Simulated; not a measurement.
## Single-point calculation of ZrSiO4

- system: ZrSiO4 (I4₁/amd, 12 atoms in the cell)
- method: DFT PBEsol, scalar-relativistic, plane waves, PAW, no spin polarisation

The structure derives from a Materials Project entry. Figures and captions count atoms from 1; the log counts them from 0 in places.

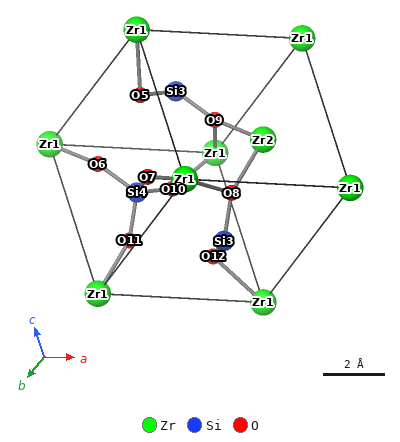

Fig. 1: The input geometry (ball-and-stick view of the cell of the calculation, seen at an oblique angle; atoms are numbered from 1 in the order of the input). An atom can appear more than once, as a periodic image.

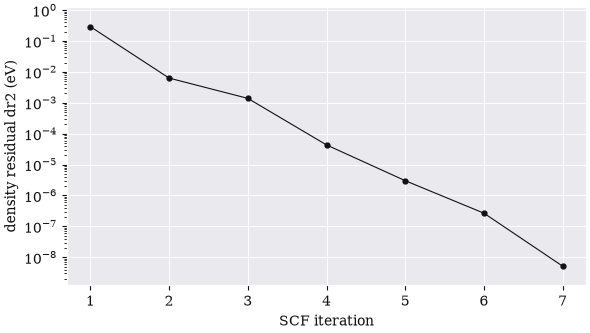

Fig. 2: Convergence of the self-consistent field: density residual dr2 against the SCF iteration. The residual falls at every step.

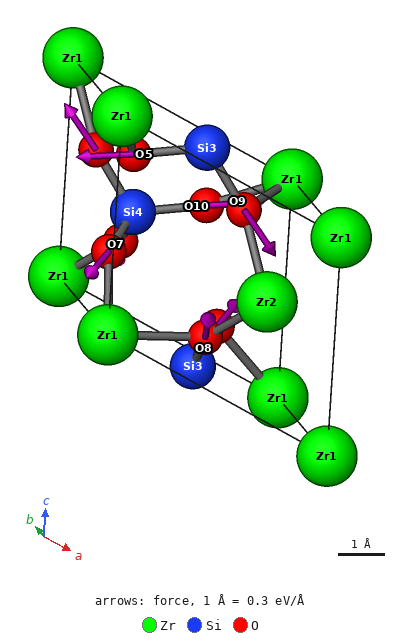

Fig. 3: Forces on the atoms as pink arrows (ball-and-stick view of the cell of the calculation, seen slightly off an axis; atoms are numbered from 1 in the order of the input). The largest act on all 8 O atoms (0.39 eV/Å). The geometry is not a stationary point of this energy.

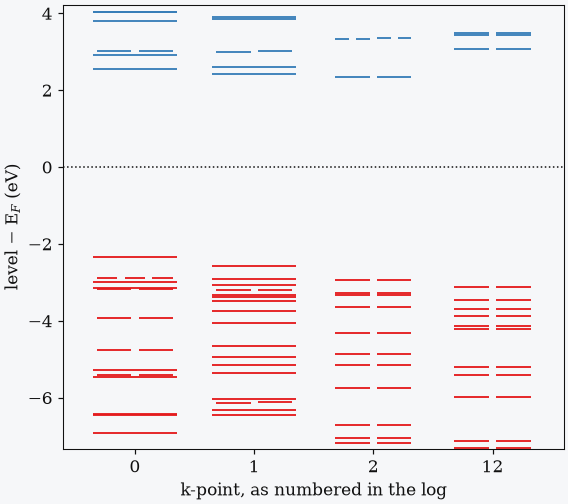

Fig. 4: Kohn–Sham levels near the Fermi level (dotted) at the few k-points that the log prints; levels within 0.02 eV of each other stand side by side. Among these points the highest filled and lowest empty levels are 4.68 eV apart; the gap on the full mesh, 4.66 eV, has an edge at a point that isn't printed.

The input that produced these results follows, with the program's output.

**Input file**
```yaml
crystal:
  lattice:
    - [-3.3099207021, 3.3099207021, 2.9976661022]
    - [3.3099207021, -3.3099207021, 2.9976661022]
    - [3.3099207021, 3.3099207021, -2.9976661022]
  atoms:
    - { symbol: Zr, position: [0.0, 0.0, 0.0] }
    - { symbol: Zr, position: [0.75, 0.25, 0.5] }
    - { symbol: Si, position: [0.5, 0.5, 0.0] }
    - { symbol: Si, position: [0.25, 0.75, 0.5] }
    - { symbol: O, position: [0.13667733, 0.32070008, 0.81597725] }
    - { symbol: O, position: [0.07070008, 0.75472283, 0.68402275] }
    - { symbol: O, position: [0.07070008, 0.38667733, 0.31597725] }
    - { symbol: O, position: [0.50472283, 0.32070008, 0.18402275] }
    - { symbol: O, position: [0.67929992, 0.49527717, 0.81597725] }
    - { symbol: O, position: [0.61332267, 0.92929992, 0.68402275] }
    - { symbol: O, position: [0.24527717, 0.92929992, 0.31597725] }
    - { symbol: O, position: [0.67929992, 0.86332267, 0.18402275] }
basis:
  ecutwfc: 420
kpoints:
  mp_grid: { grid: [4, 4, 4] }
hamiltonian:
  xc: pbesol
scf:
  occupations: { method: gaussian, width: 0.1 }
output:
  forces: true
  stress: true
  eigenvalues: true
```

Run as:
```bash
dft run input.yaml --threads 8 --pin off --max-ram 16384MiB --backend cpu --events-out ev --progress --plain --runs-dir out
```

**What the program printed**
```
Engine: dft, aarch64-unknown-linux-gnu
Pseudopotentials: kind: paw
Pseudopotential: Zr, paw, valence charge 12, recommended cutoff 420 eV (normal), Zr.paw
Pseudopotential: Si, paw, valence charge 4, recommended cutoff 420 eV (normal), Si.paw
Pseudopotential: O, paw, valence charge 6, recommended cutoff 420 eV (normal), O.paw
Functional definition: PBEsol
  exchange = pbesol_x
  correlation = pbesol_c
Crystal: 12 atoms, lattice volume = 131.365 Å³
Basis set: ecut = 420 eV, 2547 PW (Γ), exchange–correlation on 80×80×80 points (8 copies of the dense FFT grid, shifted against one another)
Bands: 52, of which v1, the nominal top of the filled ones, is band 40 counted from 1 (39 counted from 0)
Symmetry: 16 space group operations
Space group: I41/amd (ITA 141), of the structure as read, at distance tolerance 5.1e-5 Å
k-points: 13 of 64
Non-local potential: Zr, projectors of the file, l = 0: 3, l = 1: 2, l = 2: 2, l = 3: 2
Non-local potential: Si, projectors of the file, l = 0: 2, l = 1: 2, l = 2: 2
Non-local potential: O, projectors of the file, l = 0: 2, l = 1: 2, l = 2: 1
PAW form: soft (Blöchl's): semilocal exchange-correlation on the pseudo side does not see the compensation charge
PAW frozen core: Zr, regenerated for the run's functional, and the local potential with it (the file was generated under x = pbe(κ = 0.804, μ = 0.2195149727645171), c = pbe(β = 0.06672455060314922))
PAW frozen core: Si, regenerated for the run's functional, and the local potential with it (the file was generated under x = pbe(κ = 0.804, μ = 0.2195149727645171), c = pbe(β = 0.06672455060314922))
PAW frozen core: O, regenerated for the run's functional, and the local potential with it (the file was generated under x = pbe(κ = 0.804, μ = 0.2195149727645171), c = pbe(β = 0.06672455060314922))
PAW one-centre angular grid: Zr, 590 points (default); XC on 64 Gauss nodes
PAW one-centre angular grid: Si, 110 points (default); XC on 64 Gauss nodes
PAW one-centre angular grid: O, 110 points (default); XC on 64 Gauss nodes
Initial density: superposition of atomic densities (neutral atoms: chi_scale 0, normalization atom), corrected by the library's trained network
Initial wavefunctions: pseudopotential atomic-orbital guess
Functional: x = pbesol(κ = 0.804, μ = 0.12345679012345678), c = pbesol(β = 0.046)
SCF iter   1: F=—  HF=-14005.280517 eV  |F-HF|=—  |Δ(HF+E_count)|=         —  Δρ=1.65e-2  dr2=2.91e-1  ethr=1.77e-3  ⟨swp⟩=7.0  Hψ=2870  notcnv=0
preconditioner: auto → Resta (q_TF=auto, 2.512 Å⁻¹)  ε∞=4.1  [insulator: Δε(μ)=4.438 eV  Ē_g=16.105 eV  σ=0.100 eV  W_gap=1.00  n_scr=42 (ndim 8)  ℏωp=28.2 eV  f_vac=0.006  D(μ)=0.00/eV (n_scr^D=0)  ε∞_Penn≈4.1]
SCF iter   2: F=—  HF=-14005.204129 eV  |F-HF|=—  |Δ(HF+E_count)|=   7.64e-2  Δρ=3.08e-3  dr2=6.30e-3  ethr=3.64e-4  ⟨swp⟩=2.0  Hψ=1185  notcnv=0  defer=68
SCF iter   3: F=—  HF=-14005.203797 eV  |F-HF|=—  |Δ(HF+E_count)|=   3.32e-4  Δρ=1.42e-3  dr2=1.39e-3  ethr=7.88e-6  ⟨swp⟩=2.1  Hψ=939  notcnv=0  defer=29
automatic band count: iteration 3 solves 49 bands in place of 52: the levels show a gap, and the empty bands left out lie too high to hold charge; the band table lists the bands solved (type scf.n_extra_bands for more)
SCF iter   4: F=—  HF=-14005.204134 eV  |F-HF|=—  |Δ(HF+E_count)|=   3.37e-4  Δρ=1.83e-4  dr2=4.33e-5  ethr=1.73e-6  ⟨swp⟩=2.8  Hψ=1109  notcnv=0  defer=29
SCF iter   5: F=—  HF=-14005.204185 eV  |F-HF|=—  |Δ(HF+E_count)|=   5.09e-5  Δρ=3.79e-5  dr2=3.01e-6  ethr=5.41e-8  ⟨swp⟩=2.0  Hψ=919  notcnv=0  defer=29
SCF iter   6: F=—  HF=-14005.204185 eV  |F-HF|=—  |Δ(HF+E_count)|=   1.06e-7  Δρ=1.29e-5  dr2=2.67e-7  ethr=3.76e-9  ⟨swp⟩=2.3  Hψ=1030  notcnv=0  defer=29
SCF iter   7: F=-14005.204185 eV  HF=-14005.204185 eV  |F-HF|=3.55e-9  |Δ(HF+E_count)|=   2.11e-7  Δρ=1.98e-6  dr2=5.15e-9  ethr=1.25e-10  ⟨swp⟩=8.4  Hψ=2520  notcnv=0
SCF 1 converged in 7 iterations: F = -14005.204185 eV  dr2 = 5.15e-9
  greatest PAW one-centre occupation: 0.996 electrons in one spin orbital (limit 2), on the Zr atom at site 1 (counted from 0), in its partial waves of l = 0
SCF converged after 7 iterations
Free energy (F): -14005.204185 eV
Harris-Foulkes:  -14005.204185 eV  (|F-HF|=3.55e-9)
Internal energy: -14005.204185 eV  (E = F + TS)
E sigma→0 (E₀):  -14005.204185 eV
Fermi energy:    10.233383 eV
--- Per-component energies (eV) ---
  E_band       = -278.329484
  E_kinetic    = 2172.513149
  E_local      = -4298.416232  (includes V_loc(G=0)·N_el)
  E_nonlocal   = 589.617928
  E_hartree    = 1472.461992
  E_xc         = -1020.889055
  E_vxc        = -1232.485273  (∫ρ·V_xc dr)
  E_paw        = -8018.034899  (= ΣΔE_a)
  E_vpaw       = -454.503318  (= ΣTr[D̂ρ^β])
  E_aug_tail   = 0.019951  (compensation charges beyond the density's cutoff)
  E_ewald      = -4903.153884
  E_core_change = 0.676865  (= ΣΔE_core)
  E_smearing   = -0.000000  (= −TS)
  E_closure    = 0.000000  (closes the sum)
  Σ components = -14005.204185   (vs F -14005.204185, Δ=0.00e0)
--- Forces (eV/Å), atoms counted from 1 ---
  atom   1  Zr     0.00000000    -0.00000000     0.00000000
  atom   2  Zr    -0.00000000    -0.00000000     0.00000000
  atom   3  Si     0.00000000     0.00000000     0.00000000
  atom   4  Si     0.00000000    -0.00000000     0.00000000
  atom   5  O      0.00000000    -0.26478777    -0.28887731
  atom   6  O      0.26478777     0.00000000    -0.28887731
  atom   7  O     -0.26478777    -0.00000000    -0.28887731
  atom   8  O      0.00000000     0.26478777    -0.28887731
  atom   9  O     -0.26478777    -0.00000000     0.28887731
  atom  10  O      0.00000000     0.26478777     0.28887731
  atom  11  O      0.00000000    -0.26478777     0.28887731
  atom  12  O      0.26478777     0.00000000     0.28887731
  max |Σ_I F_I| component: 1.67e-16 eV/Å
--- Stress (GPa, compression-positive) ---
       -0.357809      -0.000000       0.000000
       -0.000000      -0.357809       0.000000
        0.000000      -0.000000      -0.850645
  P = ⅓ Tr σ = -0.5221 GPa (-5.221 kbar)
--- Band table (eV; the first three rows and the last of 13) ---
  k-point 0: bands = ["-39.5868", "-39.5584", "-17.9053", "-17.9053", "-17.7788", "-17.7334", "-17.6207", "-17.6207", "-11.0316", "-10.1424", "-9.2387", "-9.0500", "-8.6826", "-8.6826", "-8.4979", "-8.4979", "0.4879", "2.0660", "2.1443", "2.6292", "2.6292", "3.3168", "3.7942", "3.8169", "4.7637", "4.8150", "4.8150", "4.9434", "5.4682", "5.4682", "6.3146", "6.3146", "7.0538", "7.0538", "7.0970", "7.2335", "7.3425", "7.3468", "7.3468", "7.9034", "12.7935", "13.1507", "13.2404", "13.2404", "14.0362", "14.2567", "14.2775", "14.5112", "14.5112"]
  k-point 1: bands = ["-39.5827", "-39.5626", "-17.9183", "-17.8693", "-17.8016", "-17.7171", "-17.6690", "-17.6003", "-10.8145", "-10.1533", "-9.1337", "-9.0089", "-8.7995", "-8.7501", "-8.7039", "-8.6093", "0.9381", "2.3166", "2.5203", "2.6012", "2.6545", "3.7781", "3.9026", "4.1043", "4.1212", "4.1936", "4.8839", "5.0769", "5.2991", "5.5709", "6.1673", "6.4873", "6.7407", "6.8533", "6.9102", "7.0290", "7.0338", "7.1588", "7.3113", "7.6560", "12.6661", "12.8258", "13.2352", "13.2517", "14.0888", "14.1278", "14.5410", "14.8042", "14.9756"]
  k-point 2: bands = ["-39.5726", "-39.5726", "-17.8882", "-17.8882", "-17.7752", "-17.7752", "-17.6301", "-17.6301", "-10.3671", "-10.3671", "-8.9250", "-8.9250", "-8.9013", "-8.9013", "-8.8658", "-8.8658", "1.9051", "1.9051", "3.0444", "3.0444", "3.1816", "3.1816", "3.5213", "3.5213", "4.4750", "4.4750", "5.0859", "5.0859", "5.3796", "5.3796", "5.9190", "5.9190", "6.5874", "6.5874", "6.9035", "6.9035", "6.9602", "6.9602", "7.2897", "7.2897", "12.5865", "12.5865", "13.5749", "13.5749", "13.5884", "13.5884", "14.9453", "14.9453", "16.3753"]
  k-point 12: bands = ["-39.5726", "-39.5726", "-17.9271", "-17.9271", "-17.7591", "-17.7591", "-17.6032", "-17.6032", "-10.5516", "-10.5516", "-9.1994", "-9.1994", "-8.6033", "-8.6033", "-8.5880", "-8.5880", "1.0709", "1.0709", "2.9219", "2.9219", "3.1170", "3.1170", "4.2550", "4.2550", "4.8110", "4.8110", "5.0184", "5.0184", "6.0076", "6.0076", "6.0876", "6.0876", "6.3470", "6.3470", "6.5375", "6.5375", "6.7813", "6.7813", "7.1227", "7.1227", "13.3140", "13.3140", "13.6790", "13.6790", "13.7329", "13.7329", "14.4968", "14.4968", "15.3566"]
```

**Key numbers**

```json
{"quantity": "outcome", "value": "converged"}
{"quantity": "space group (tolerance 0.01 Å)", "value": "I4₁/amd (141)"}
{"quantity": "electrons treated", "value": "80"}
{"quantity": "free energy", "value": "−14005.2042 eV"}
{"quantity": "Fermi energy", "value": "10.233 eV"}
{"quantity": "gap on the k-point mesh", "value": "4.66 eV"}
{"quantity": "pressure", "value": "−0.52 GPa"}
{"quantity": "largest force (length of the vector)", "value": "0.392 eV/Å"}
{"quantity": "hardware", "value": "8 threads of Arm Neoverse V1, 24 GiB of memory available, shared host"}
{"quantity": "wall time", "value": "1 s (CPU time 6.4 s)"}
{"quantity": "peak memory", "value": "0.66 GiB"}
```
